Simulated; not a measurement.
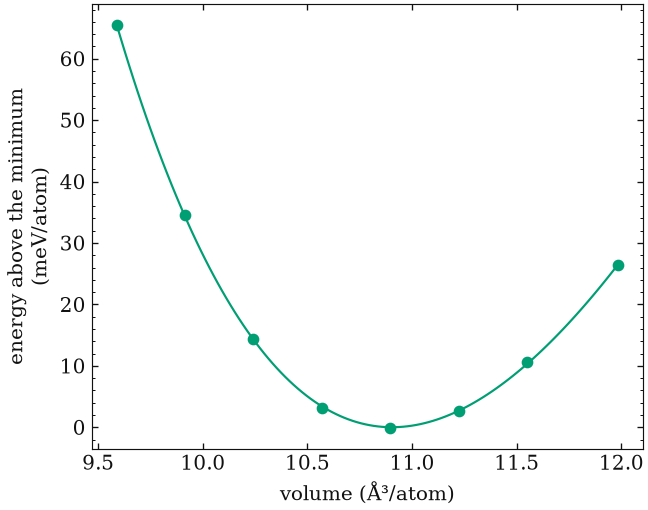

Plotted: energy above the minimum against volume for LiNbO₃, space group R3c (No. 161).

Starting cell:
```
CELL_PARAMETERS angstrom
2.59475 1.49808 4.67149
-2.59475 1.49808 4.67149
0.00000 -2.99616 4.67149
ATOMIC_POSITIONS crystal
Li 0.28160 0.28160 0.28160
Li 0.78160 0.78160 0.78160
Nb 0.00045 0.00045 0.00045
Nb 0.50045 0.50045 0.50045
O 0.11044 0.35817 0.72115
O 0.72115 0.11044 0.35817
O 0.35817 0.72115 0.11044
O 0.22115 0.85817 0.61044
O 0.85817 0.61044 0.22115
O 0.61044 0.22115 0.85817
```

Calculation: third-order Birch-Murnaghan fit to density functional energies at scaled volumes of the given relaxed cell, shape and atoms relaxed at each volume (as far as symmetry leaves them free); energies count from the fitted minimum; plane waves with PAW datasets, Γ-centred k mesh. Level: PBE, no spin polarisation.

- wave cutoff: 420 eV
- k mesh: 6×6×6
- occupations: Gaussian
- smearing width: 0.02 eV

From this curve and the settings, what does the calculation give for the pressure and gap on the k mesh at the same points?

The pressure falls from 18.05 GPa at volume 9.588 Å³/atom to −6.58 GPa at 11.985 Å³/atom, and changes sign near 10.89 Å³/atom. The gap on the k mesh stays open and runs from 3.667 eV at volume 9.588 Å³/atom to 3.509 eV at 11.985 Å³/atom.

| volume (Å³/atom) | pressure (GPa) | gap on the k mesh (eV) |
| --- | --- | --- |
| 9.588 | 18.05 | 3.667 |
| 9.915 | 12.40 | 3.646 |
| 10.242 | 7.55 | 3.622 |
| 10.568 | 3.43 | 3.589 |
| 10.895 | −0.01 | 3.569 |
| 11.222 | −2.74 | 3.546 |
| 11.549 | −4.85 | 3.529 |
| 11.985 | −6.58 | 3.509 |

Wall time of the runs with 10 atoms in the input, where recorded: PBE cell relaxation, 34 s on 2 threads of Intel Xeon 6975P-C (Granite Rapids); PBE fixed-volume relaxation (7 runs), 80 s to 2.1 min each on 2 threads of Intel Xeon at 2.5 GHz (Skylake/Cascade Lake). Launch command: `dft run input.yaml --threads 2 --pin off --max-ram 5120MiB --backend cpu --events-out ev --progress --plain --runs-dir out`. This isn't a like-for-like benchmark. The hosts were shared, so the times are rough. The program was a development build.
